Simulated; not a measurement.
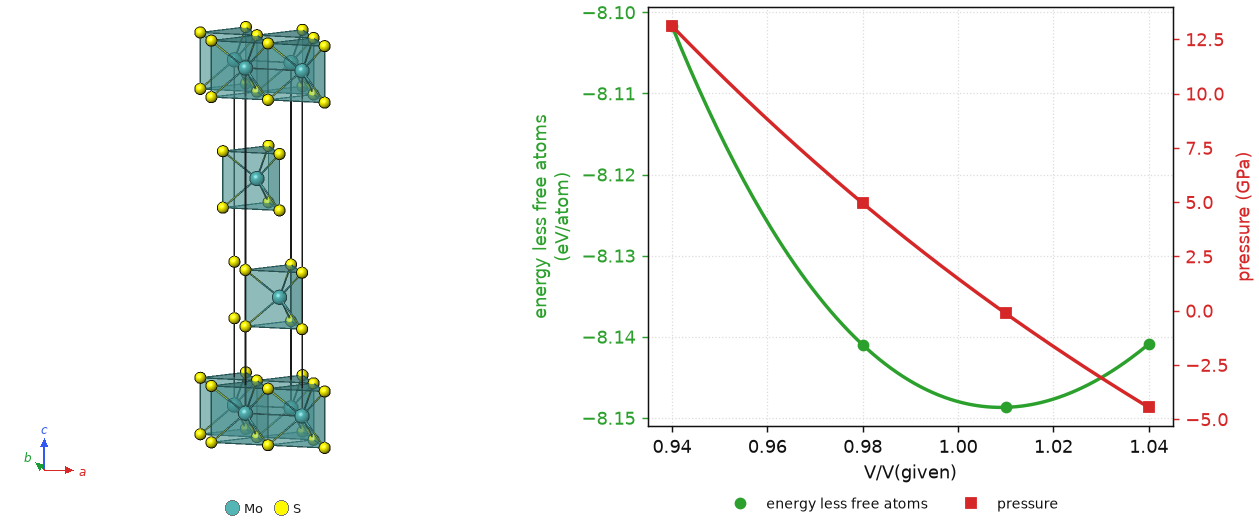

Plotted: energy less free atoms and pressure against V/V(given) for MoS₂, space group R3m (No. 160). The conventional cell is drawn beside the plot.

Cell as given: a = 6.390 Å, b = 6.390 Å, c = 6.390 Å, α = 28.66°, β = 28.66°, γ = 28.66°; 3 atoms.

How it was computed, with an electronic-structure code: periodic Kohn-Sham DFT of a crystal at fixed atoms, scaled to the stated factor times the given cell; pressure positive in compression, energy less spherical unpolarised free atoms. Level: LDA.

```tsv
setting	value
method	all-electron LAPW
relativity	scalar
k mesh	15×15×15
occupations	Fermi–Dirac
smearing width	0.05 eV
basis error target	1 (meV/atom)
nucleus	Gaussian
```

V(given) is 17.68 Å³/atom.

### Where does the curve of the energy less free atoms have its lowest point?

The lowest computed point is at V/V(given) 1.01 (−8.1487 eV/atom).

### What does the pressure do across the range?

It falls from 13.1 GPa at V/V(given) 0.94 to −4.5 GPa at 1.04, and changes sign near 1.01.

Keep in mind: the atomic fractions, and in a volume scan the shape, are frozen while scaling, which makes layered, chain and framework solids too stiff.

Run times: 4 timed runs behind this (inputs of 3 atoms) took 5.6 to 5.8 min of wall time each, on one thread of Arm Neoverse V1. Launch command: `dft run input.yaml --threads 1 --pin off --max-ram 4096MiB --backend cpu --events-out ev --progress --plain --runs-dir out`. The hosts were shared, and the program was a development build.
